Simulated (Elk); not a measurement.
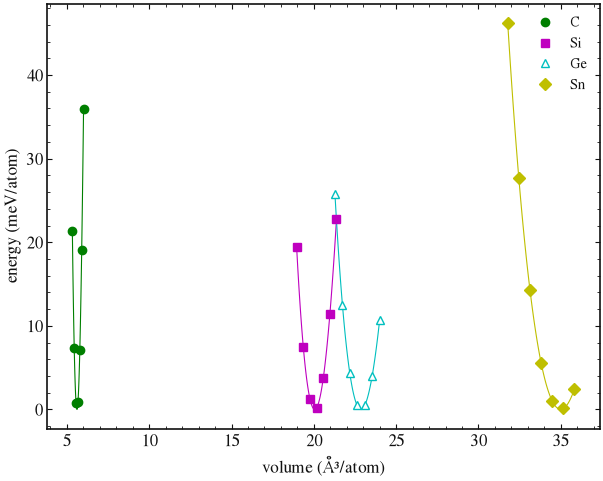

Plotted: energy against volume, with one curve for each element, for C, Ge, Si and Sn (all in space group Fd-3m (No. 227)).

Method: all-electron LAPW DFT, no spin polarisation; energies at scaled volumes of the given cell, shape and fractions fixed, counted from the fit's minimum, third-order Birch-Murnaghan fit (Elk 11.2.3 (patched build)). Level: PBEsol.

```csv
setting,value
occupations,Fermi–Dirac
smearing width,0.05 eV
potentials,APW+lo converged
```

Settings that differ: C: k mesh 13×13×13; Si: k mesh 8×8×8; Ge: k mesh 8×8×8; Sn: k mesh 7×7×7.

Give the values behind the plot as a table.

C:
| volume (Å³/atom) | energy (meV/atom) |
| --- | --- |
| 5.3315 | 21.37 |
| 5.4450 | 7.35 |
| 5.5584 | 0.73 |
| 5.6718 | 0.88 |
| 5.7853 | 7.16 |
| 5.8987 | 19.03 |
| 6.0122 | 35.99 |

Si:
| volume (Å³/atom) | energy (meV/atom) |
| --- | --- |
| 18.95 | 19.38 |
| 19.36 | 7.48 |
| 19.76 | 1.27 |
| 20.16 | 0.18 |
| 20.57 | 3.70 |
| 20.97 | 11.36 |
| 21.37 | 22.76 |

Ge:
| volume (Å³/atom) | energy (meV/atom) |
| --- | --- |
| 21.28 | 25.78 |
| 21.73 | 12.53 |
| 22.19 | 4.32 |
| 22.64 | 0.48 |
| 23.09 | 0.47 |
| 23.54 | 4.01 |
| 24.00 | 10.73 |

Sn:
| volume (Å³/atom) | energy (meV/atom) |
| --- | --- |
| 31.77 | 46.23 |
| 32.45 | 27.67 |
| 33.13 | 14.28 |
| 33.80 | 5.59 |
| 34.48 | 0.97 |
| 35.16 | 0.13 |
| 35.83 | 2.45 |

Wall times with 2 atoms in the input: PBEsol equation of state (3 runs), 4.8 to 11 min each; PBEsol single point, 7.1 min. They ran on 2 threads of Arm Neoverse V1 or Arm Neoverse V2. Launch command: `OMP_NUM_THREADS=2 elk`. This isn't a like-for-like benchmark. The hosts were shared with other jobs, which can slow a run.
